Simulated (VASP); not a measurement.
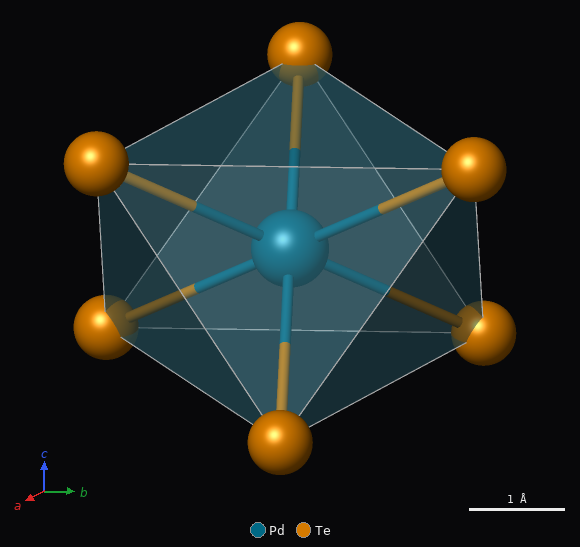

Coordination of Pd in Te2Pd (P-3m1). Continuous shape measures are computed against ideal polyhedra (0 is ideal; above about 3 the distortion is strong). Source: the end point of a relaxation with VASP Kohn-Sham DFT of a periodic cell, LDA, VASP PAW LDA potentials, recommended in VASP.

Q: Name the coordination polyhedron and say how regular it is.

A: PdTe6: a slightly distorted octahedron (coordination number 6, S = 0.78; next best trigonal prism, S = 16.5).

Q: Does the central atom sit at the centroid of its ligands?

A: Yes, to within 0.01 Å; the site symmetry is -3m.

Q: How long are the bonds?

A: 6 × Pd–Te 2.68 Å. The next neighbour, not counted, lies at 4.01 Å.

The LDA cell relaxation behind this (3 atoms in its input) needed 3.7 min on one MPI rank of AMD EPYC 9R14 (Zen 4). The command was `mpirun -np 1 vasp_std > vasp.out`. The host was shared with other jobs.
